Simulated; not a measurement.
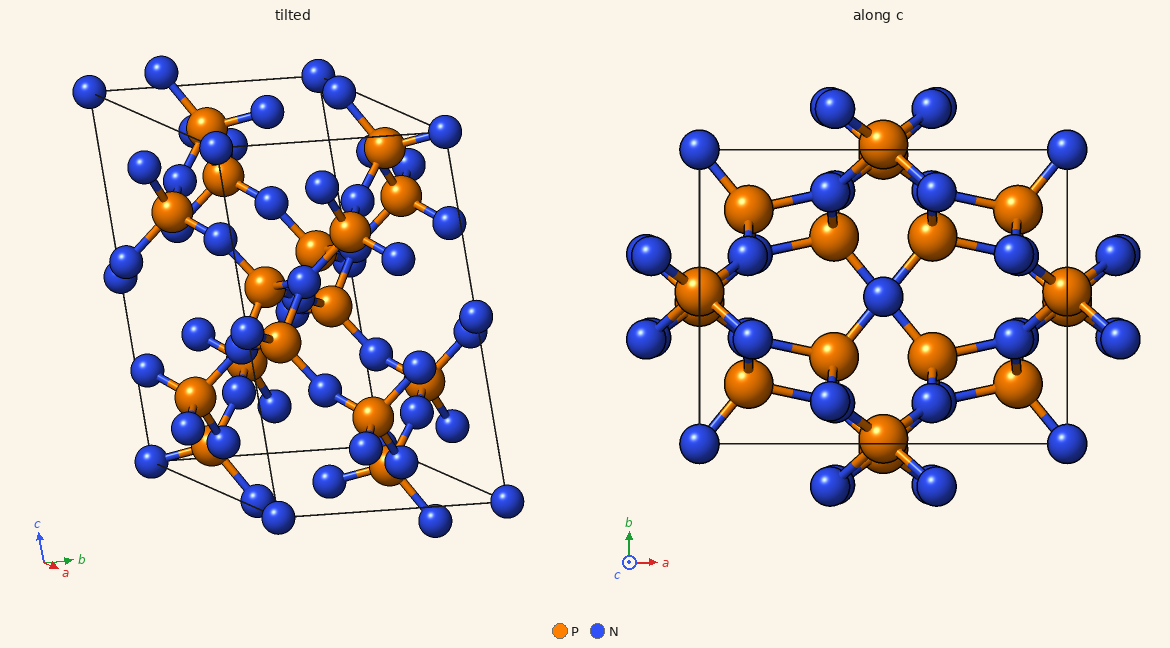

Structure drawing (ball-and-stick), viewed slightly off an axis and along the c axis. The parallelepiped is the conventional unit cell. A few atoms beyond the faces are included.

P$_{3}$N$_{5}$, space group C2/c (No. 15), a = 8.13 Å, b = 5.86 Å, c = 9.18 Å, α = 90.00°, β = 115.73°, γ = 90.00°.

All computed values are from the program, DFT, r2SCAN, plane waves, PAW. Settings: E_cut = 500 eV, k-points about 0.23 Å⁻¹ apart, no spin polarisation.

### What is the band gap, if any?

An insulator at this level, with a gap of 4.15 eV, indirect; the smallest direct gap is 4.41 eV.

### Give the high-frequency dielectric constant.

ε∞ averages 3.8.

The initial geometry was a structure listed in the Materials Project. Earlier steps of the study may have refined or changed the cell and positions. The program was used for an electronic-structure calculation on it.

Cost: the run behind this (16 atoms in its input) took 3.9 min of wall time on one NVIDIA H100 GPU, with 2 threads of AMD EPYC 7R13 (Zen 3). The host was shared, and the program was a development build.
